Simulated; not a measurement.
# NaGa₁₆O₂₄ (cell with a defect): what the fields show

Input

```
crystal:
  lattice:
    - [0.0, 5.8400300452, 4.5408731688]
    - [-5.057614378, -2.9200150226, 4.5408731688]
    - [5.057614378, -2.9200150226, 4.5408731688]
  atoms:
    - { symbol: Ga, position: [0.8558438247, 0.8558438247, 0.8558438247], spin: 0.111 }
    - { symbol: Ga, position: [0.8558438247, 0.3558438247, 0.3558438247] }
    - { symbol: Ga, position: [0.3558438247, 0.3558438247, 0.8558438247] }
    - { symbol: Ga, position: [0.3558438247, 0.8558438247, 0.3558438247] }
    - { symbol: Ga, position: [0.6441561753, 0.6441561753, 0.6441561753] }
    - { symbol: Ga, position: [0.6441561753, 0.1441561753, 0.1441561753] }
    - { symbol: Ga, position: [0.1441561753, 0.1441561753, 0.6441561753] }
    - { symbol: Ga, position: [0.1441561753, 0.6441561753, 0.1441561753] }
    - { symbol: Ga, position: [0.1441561753, 0.1441561753, 0.1441561753], spin: 0.111 }
    - { symbol: Ga, position: [0.1441561753, 0.6441561753, 0.6441561753] }
    - { symbol: Ga, position: [0.6441561753, 0.6441561753, 0.1441561753] }
    - { symbol: Ga, position: [0.6441561753, 0.1441561753, 0.6441561753] }
    - { symbol: Ga, position: [0.3558438247, 0.3558438247, 0.3558438247] }
    - { symbol: Ga, position: [0.3558438247, 0.8558438247, 0.8558438247] }
    - { symbol: Ga, position: [0.8558438247, 0.8558438247, 0.3558438247] }
    - { symbol: Ga, position: [0.8558438247, 0.3558438247, 0.8558438247] }
    - { symbol: O, position: [0.5984364494, 0.25, 0.4015635506] }
    - { symbol: O, position: [0.5984364494, 0.75, 0.9015635506] }
    - { symbol: O, position: [0.0984364494, 0.75, 0.4015635506] }
    - { symbol: O, position: [0.0984364494, 0.25, 0.9015635506], spin: 0.111 }
    - { symbol: O, position: [0.25, 0.4015635506, 0.5984364494] }
    - { symbol: O, position: [0.25, 0.9015635506, 0.0984364494], spin: 0.111 }
    - { symbol: O, position: [0.75, 0.9015635506, 0.5984364494] }
    - { symbol: O, position: [0.75, 0.4015635506, 0.0984364494] }
    - { symbol: O, position: [0.4015635506, 0.5984364494, 0.25] }
    - { symbol: O, position: [0.4015635506, 0.0984364494, 0.75] }
    - { symbol: O, position: [0.9015635506, 0.0984364494, 0.25], spin: 0.111 }
    - { symbol: O, position: [0.9015635506, 0.5984364494, 0.75] }
    - { symbol: O, position: [0.4015635506, 0.75, 0.5984364494] }
    - { symbol: O, position: [0.4015635506, 0.25, 0.0984364494] }
    - { symbol: O, position: [0.9015635506, 0.25, 0.5984364494] }
    - { symbol: O, position: [0.9015635506, 0.75, 0.0984364494], spin: 0.111 }
    - { symbol: O, position: [0.5984364494, 0.4015635507, 0.75] }
    - { symbol: O, position: [0.5984364494, 0.9015635506, 0.25] }
    - { symbol: O, position: [0.0984364494, 0.9015635506, 0.75], spin: 0.111 }
    - { symbol: O, position: [0.0984364494, 0.4015635507, 0.25] }
    - { symbol: O, position: [0.75, 0.5984364494, 0.4015635507] }
    - { symbol: O, position: [0.75, 0.0984364494, 0.9015635506], spin: 0.111 }
    - { symbol: O, position: [0.25, 0.0984364494, 0.4015635507] }
    - { symbol: O, position: [0.25, 0.5984364494, 0.9015635506] }
    - { symbol: Na, position: [0.0, 0.0, 0.0], spin: 0.111 }
  host:
    lattice:
      - [2.528807189, 1.4600075113, 4.5408731688]
      - [-2.528807189, 1.4600075113, 4.5408731688]
      - [0.0, -2.9200150226, 4.5408731688]
    atoms:
      - { symbol: Ga, position: [0.8558438247, 0.8558438247, 0.8558438247] }
      - { symbol: Ga, position: [0.6441561753, 0.6441561753, 0.6441561753] }
      - { symbol: Ga, position: [0.1441561753, 0.1441561753, 0.1441561753] }
      - { symbol: Ga, position: [0.3558438247, 0.3558438247, 0.3558438247] }
      - { symbol: O, position: [0.75, 0.4468728987, 0.0531271013] }
      - { symbol: O, position: [0.4468728987, 0.0531271013, 0.75] }
      - { symbol: O, position: [0.0531271013, 0.75, 0.4468728987] }
      - { symbol: O, position: [0.25, 0.5531271013, 0.9468728987] }
      - { symbol: O, position: [0.9468728987, 0.25, 0.5531271013] }
      - { symbol: O, position: [0.5531271013, 0.9468728987, 0.25] }
basis:
  ecutwfc: 420
  xc_grid: 2
kpoints:
  mp_grid: { grid: [2, 2, 2], shift: [0.5, 0.5, 0.5] }
hamiltonian:
  xc: pbe
scf:
  occupations: { method: gaussian, width: 0.01 }
output:
  forces: true
  stress: false
  eigenvalues: true
  populations: true
  charged_corrections:
    defect_position: [0.0, 0.0, 0.0]
    epsilon: [[14.0124, 0.0, 0.0], [0.0, 14.0124, 0.0], [0.0, 0.0, 21.0941]]
  write_density: true
  write_potential: true
  elf: true
  volumetric_format: npy
magnetization:
  spin_polarized: true
relax:
  adjacent_minimum: "off"
  f_tol: 0.025
  max_steps: 45
```

Run with:

```sh
dft run input.yaml --threads 4 --pin off --max-ram 10240MiB --backend cpu --events-out ev --progress --plain --runs-dir out
```

The fields are those of the run's last geometry, not of the input's.

Spin-polarised.

Level of theory: DFT PBE, scalar-relativistic, plane waves, PAW.

Core electrons are frozen (PAW), and the valence fields are smoothed inside the atomic spheres.

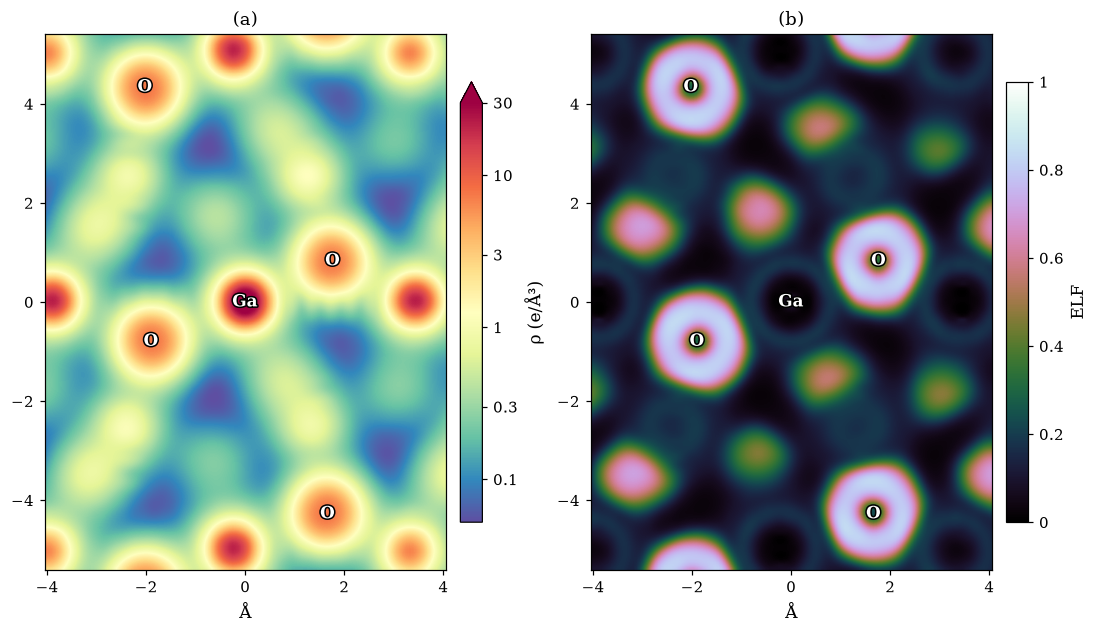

Figure 1. (a) valence electron density; (b) electron localisation function on the (110) plane of the calculation cell.

### What does the map show?

The plane passes through Ga and O nuclei. Atoms just off the plane (Ga, 0.3 Å away and O, 0.8 Å away) can leave unmarked features too. Ga–O (1.95 Å): ρ is about 0.66 e/Å³ halfway; the ELF peaks at about 0.85 in the valence shell of O, 0.6 Å from its nucleus, and is about 0.30 at the midpoint. Ga–O (2.06 Å): ρ is about 0.53 e/Å³ halfway; the ELF peaks at about 0.80 in the valence shell of O, 0.6 Å from its nucleus, and is about 0.30 at the midpoint. Between the atoms the lowest density in this plane is 0.05 e/Å³.

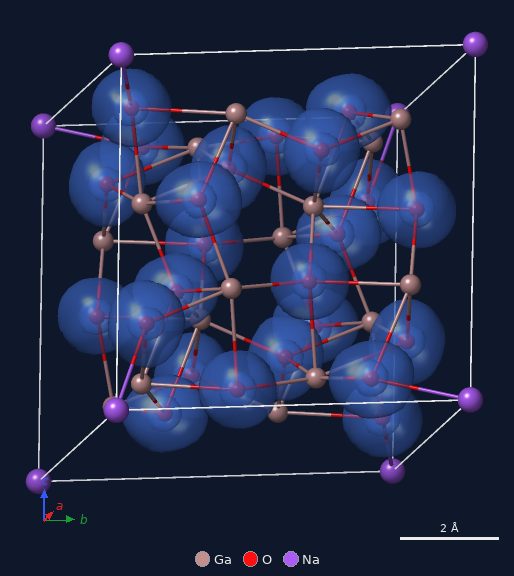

Figure 2. Isosurface of the electron localisation function at 0.7 (blue), seen at an oblique angle. Only the valence region is drawn (cores and ρ < 0.01 e/Å³ removed). Sticks mark near contacts.

### Where are the electrons localised?

At this value the surface marks out 24 regions wrapped around O (the valence shell of each), counted in one cell of 41 atoms. Regions shared between cells count once. Along the contacts the grid gives the following. Ga–O (1.92 Å): the ELF peaks at about 0.85 in the valence shell of O, 0.6 Å from its nucleus, and is about 0.35 at the midpoint. Na–O (2.14 Å): the ELF peaks at about 0.85 in the valence shell of O, 0.6 Å from its nucleus, and is about 0.15 at the midpoint; no shared electron pair shows on this line.

### Does the calculation give a band gap?

It has no gap at the Fermi level at this level of theory.

Time and hardware: the PBE relaxation behind this (41 atoms in its input) took 77 s of wall time on 4 threads of Arm Neoverse V2, with a peak memory of 1.7 GiB. The machine was shared, and the program was a development build.
